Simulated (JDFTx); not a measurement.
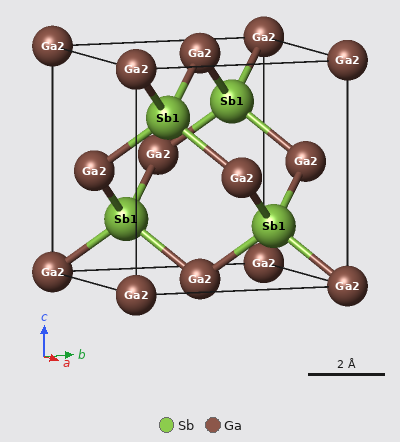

The structure (ball-and-stick view of the cell 4 times as large as that of the calculation, set on its symmetry axes, seen slightly off an axis; atoms are numbered from 1 in the order of the input). An atom can appear more than once, as a periodic image. Near neighbours in the periodic cell (some may lie outside the picture): Sb has 4 Ga at 2.60 Å; Ga has 4 Sb at 2.60 Å.

Single-point calculation at one volume of an equation of state, with input and output: GaSb

- system: GaSb (F-43m, 2 atoms in the cell)
- method: Kohn-Sham DFT of a periodic cell, r2SCAN, SG15-PBE-1.2, no spin polarisation (JDFTx 1.7.0 (patched build))

The structure derives from an entry of the Crystallography Open Database. It belongs to a series of runs on one base structure; here: volume scaled by 0.94.

## Log
```
*************** JDFTx 1.7.0 (patched build) ***************

Input parsed successfully to the following command list (including defaults):
[... the input with its defaults ...]

---------- Setting up symmetries ----------

Found 48 point-group symmetries of the bravais lattice
Found 24 space-group symmetries with basis
Applied RMS atom displacement 0 bohrs to make symmetries exact.

---------- Initializing the Grid ----------
R =
[            0      5.66267      5.66267  ]
[      5.66267            0      5.66267  ]
[      5.66267      5.66267            0  ]
unit cell volume = 363.156
G =
[   -0.55479    0.55479    0.55479  ]
[    0.55479   -0.55479    0.55479  ]
[    0.55479    0.55479   -0.55479  ]
Minimum fftbox size, Smin = [  68  68  68  ]
Chosen fftbox size, S = [  70  70  70  ]

---------- Initializing tighter grid for wavefunction operations ----------
R =
[            0      5.66267      5.66267  ]
[      5.66267            0      5.66267  ]
[      5.66267      5.66267            0  ]
unit cell volume = 363.156
G =
[   -0.55479    0.55479    0.55479  ]
[    0.55479   -0.55479    0.55479  ]
[    0.55479    0.55479   -0.55479  ]
Minimum fftbox size, Smin = [  48  48  48  ]
Chosen fftbox size, S = [  48  48  48  ]

---------- Exchange Correlation functional ----------
Initialized LibXC exchange functional 'Re-regularized SCAN exchange by Furness et al'
Initialized LibXC correlation functional 'Re-regularized SCAN correlation by Furness et al'

---------- Setting up pseudopotentials ----------
Width of ionic core gaussian charges (only for fluid interactions / plotting) set to 0

Reading pseudopotential file 'pseudo/Sb.upf':
  'Sb' pseudopotential, 'PBE' functional
  Generated using ONCVPSP code by D. R. Hamann
  15 valence electrons, 0 orbitals, 6 projectors, 602 radial grid points, with lMax = 2
  Core radius for overlap checks: 2.77 bohrs.

Reading pseudopotential file 'pseudo/Ga.upf':
  'Ga' pseudopotential, 'PBE' functional
  Generated using ONCVPSP code by D. R. Hamann
  13 valence electrons, 0 orbitals, 6 projectors, 602 radial grid points, with lMax = 2
  Core radius for overlap checks: 2.11 bohrs.

Initialized 2 species with 2 total atoms.

Folded 1 k-points by 5x5x5 to 125 k-points.

---------- Setting up k-points, bands, fillings ----------
Adding inversion symmetry to k-mesh for non-inversion-symmetric unit cell.
Reduced to 10 k-points under symmetry.
Computing the number of bands and number of electrons
Calculating initial fillings.
nElectrons:  28.000000   nBands: 21   nStates: 10

----- Setting up reduced wavefunction bases (one per k-point) -----
average nbasis = 4385.352 , ideal nbasis = 4388.104

---------- Setting up ewald sum ----------
Optimum gaussian width for ewald sums = 2.571885 bohr.
Real space sum over 1331 unit cells with max indices [  5  5  5  ]
Reciprocal space sum over 2197 terms with max indices [  6  6  6  ]

---------- Allocating electronic variables ----------
Initializing wave functions:  (No orbitals for LCAO)  bandwidth-limited random numbers

Setting the auxilliary hamiltonian equal to the subspace hamiltonian.

-------- Electronic minimization -----------
Will mix electronic and kinetic density at each iteration.
	FillingsUpdate:  mu: +1.320432344  nElectrons: 28.000000
	FillingsUpdate:  mu: -0.921350685  nElectrons: 28.000000
SCF: Cycle:  0   F: -111.397725799742773   dF: -3.535e+01   |Residual|: 4.958e+00   |deigs|: 1.775e+00
	FillingsUpdate:  mu: -0.890787597  nElectrons: 28.000000
SCF: Cycle:  1   F: -124.407274352424793   dF: -1.301e+01   |Residual|: 1.203e+01   |deigs|: 4.501e-01
	FillingsUpdate:  mu: -1.233227957  nElectrons: 28.000000
SCF: Cycle:  2   F: -122.122257570383326   dF: +2.285e+00   |Residual|: 2.474e+01   |deigs|: 6.974e-01
	FillingsUpdate:  mu: -1.271315589  nElectrons: 28.000000
SCF: Cycle:  3   F: -118.937426628205301   dF: +3.185e+00   |Residual|: 3.192e+01   |deigs|: 1.644e-01
	FillingsUpdate:  mu: -0.659155084  nElectrons: 28.000000
SCF: Cycle:  4   F: -124.903131002494135   dF: -5.966e+00   |Residual|: 3.117e+01   |deigs|: 5.583e-01
	FillingsUpdate:  mu: +0.349583830  nElectrons: 28.000000
SCF: Cycle:  5   F: -133.930089703160974   dF: -9.027e+00   |Residual|: 2.080e+01   |deigs|: 1.436e+00
	FillingsUpdate:  mu: +0.313322009  nElectrons: 28.000000
SCF: Cycle:  6   F: -133.966635425058428   dF: -3.655e-02   |Residual|: 2.027e+01   |deigs|: 6.586e-02
	FillingsUpdate:  mu: +0.328805977  nElectrons: 28.000000
SCF: Cycle:  7   F: -134.497973978732631   dF: -5.313e-01   |Residual|: 1.580e+01   |deigs|: 1.174e-01
	FillingsUpdate:  mu: +0.328501074  nElectrons: 28.000000
SCF: Cycle:  8   F: -134.506651104869633   dF: -8.677e-03   |Residual|: 1.579e+01   |deigs|: 6.794e-03
	FillingsUpdate:  mu: +0.380595670  nElectrons: 28.000000
SCF: Cycle:  9   F: -134.949834754574596   dF: -4.432e-01   |Residual|: 1.300e+01   |deigs|: 1.594e-01
	FillingsUpdate:  mu: +0.375494253  nElectrons: 28.000000
[... 77 further cycles ...]
SCF: Cycle: 87   F: -135.255990795290245   dF: -4.584e-05   |Residual|: 1.380e-02   |deigs|: 1.810e-03
	FillingsUpdate:  mu: +0.373443392  nElectrons: 28.000000
SCF: Cycle: 88   F: -135.255991400365843   dF: -6.051e-07   |Residual|: 7.792e-03   |deigs|: 2.565e-04
	FillingsUpdate:  mu: +0.373351816  nElectrons: 28.000000
SCF: Cycle: 89   F: -135.255993265905914   dF: -1.866e-06   |Residual|: 3.142e-03   |deigs|: 1.126e-04
	FillingsUpdate:  mu: +0.373115067  nElectrons: 28.000000
SCF: Cycle: 90   F: -135.255994345739879   dF: -1.080e-06   |Residual|: 3.925e-04   |deigs|: 3.953e-04
	FillingsUpdate:  mu: +0.373085883  nElectrons: 28.000000
SCF: Cycle: 91   F: -135.255994407364966   dF: -6.163e-08   |Residual|: 2.720e-04   |deigs|: 3.672e-05
	FillingsUpdate:  mu: +0.373076888  nElectrons: 28.000000
SCF: Cycle: 92   F: -135.255994423112639   dF: -1.575e-08   |Residual|: 2.706e-04   |deigs|: 1.235e-05
	FillingsUpdate:  mu: +0.373074248  nElectrons: 28.000000
SCF: Cycle: 93   F: -135.255994426136112   dF: -3.023e-09   |Residual|: 1.108e-04   |deigs|: 7.303e-06
	FillingsUpdate:  mu: +0.373069880  nElectrons: 28.000000
SCF: Cycle: 94   F: -135.255994427707321   dF: -1.571e-09   |Residual|: 5.291e-05   |deigs|: 7.928e-06
	FillingsUpdate:  mu: +0.373069910  nElectrons: 28.000000
SCF: Cycle: 95   F: -135.255994428045369   dF: -3.380e-10   |Residual|: 3.209e-05   |deigs|: 8.681e-07
	FillingsUpdate:  mu: +0.373069876  nElectrons: 28.000000
SCF: Cycle: 96   F: -135.255994428134329   dF: -8.896e-11   |Residual|: 1.439e-05   |deigs|: 3.161e-07
SCF: Converged (|Delta E|<1.000000e-09 for 2 iters).

Setting wave functions to eigenvectors of Hamiltonian

# Stress tensor in Cartesian coordinates [Eh/a0^3]:
[ -5.90847e-05            0            0  ]
[            0 -5.90847e-05            0  ]
[            0            0 -5.90847e-05  ]

# Ionic positions in lattice coordinates:
ion Sb   0.750000000000000   0.750000000000000   0.750000000000000 1
ion Ga   0.000000000000000   0.000000000000000   0.000000000000000 1

# Forces in Cartesian coordinates:
force Sb  -0.000000000000000   0.000000000000000   0.000000000000000 1
force Ga  -0.000000000000000  -0.000000000000000   0.000000000000000 1

# Energy components:
   Eewald =      -93.5597565808040912
       EH =       40.5436015988271166
     Eloc =     -100.8178893925724680
      Enl =      -57.8491483613721726
      Exc =      -16.0842575616025272
       KE =       92.5114619377382041
-------------------------------------
     Etot =     -135.2559883597859596
       TS =        0.0000060683483817
-------------------------------------
        F =     -135.2559944281343292

IonicMinimize: Iter:   0  F: -135.255994428134329  |grad|_K:       -nan
IonicMinimize: None of the convergence criteria satisfied after 0 iterations.

Dumping 'run.eigStats' ...
	eMin: -0.683370 at state 7 ( [ +0.000000 +0.400000 +0.400000 ] spin 0 )
	HOMO: +0.363735 at state 0 ( [ +0.000000 +0.000000 +0.000000 ] spin 0 )
	mu  : +0.373070
	LUMO: +0.380381 at state 0 ( [ +0.000000 +0.000000 +0.000000 ] spin 0 )
	eMax: +0.848010 at state 8 ( [ +0.000000 +0.400000 -0.400000 ] spin 0 )
	HOMO-LUMO gap: +0.016646
	Optical gap  : +0.016646 at state 0 ( [ +0.000000 +0.000000 +0.000000 ] spin 0 )
Done!
```

This output came from the following input.

## Input
```
lattice Face-Centered Cubic 11.3253324023
coords-type Lattice
ion Sb     0.7500000000     0.7500000000     0.7500000000 1
ion Ga     0.0000000000     0.0000000000     0.0000000000 1

ion-species pseudo/Sb.upf
ion-species pseudo/Ga.upf
elec-cutoff 40 320
elec-ex-corr mgga-x-r2scan mgga-c-r2scan
kpoint-folding 5 5 5
elec-smearing Fermi 0.0018374661
elec-n-bands 21
electronic-SCF nIterations 100 energyDiffThreshold 1e-09
electronic-minimize nIterations 30 energyDiffThreshold 1e-7
forces-output-coords Cartesian

dump-name run.$VAR
dump End Ecomponents EigStats BandEigs Kpoints Forces Stress ElecDensity KEdensity
```

Command:
```bash
jdftx -c 1 -i GaSb.in -o GaSb.out
```

## Key numbers

- outcome: converged
- space group (tolerance 0.01 Å): F-43m (216)
- electrons treated: 28
- free energy: −3680.5031 eV
- Fermi energy: 10.152 eV
- gap on the k-point mesh: 0.45 eV
- pressure: 1.74 GPa
- largest force (length of the vector): under 0.001 eV/Å
- hardware: 1 thread of AMD EPYC (Zen 5), 32 GiB of memory available, shared host
- wall time: 6.4 min
- peak memory: 0.25 GiB

## Remarks

Points of doubt noted for this run: coarse mesh; metagga forces on grid.
